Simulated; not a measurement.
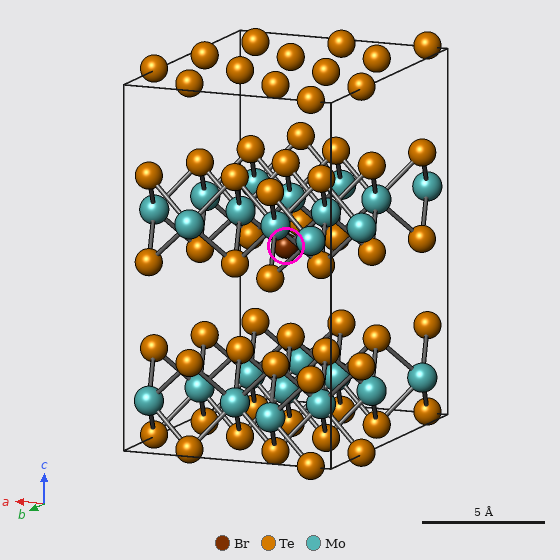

Drawn in the ball-and-stick manner and seen from a general direction. Lines trace the edges of the supercell. The host is Te2Mo, in a cell of 66 sites, and the cell carries a charge of +1. A ring marks the defect's site.

Describe the defect.

Bromine on a tellurium site (a substitutional impurity). It is bonded to three Mo in a trigonal pyramidal arrangement at about 2.6 Å.

The atoms were relaxed in the host's cell with DFT PBE, scalar-relativistic, plane waves, PAW.

Cost: the PBE relaxation behind this took 5.9 min of wall time on 8 threads of Intel Xeon 6975P-C (Granite Rapids). Shared machine; development build.
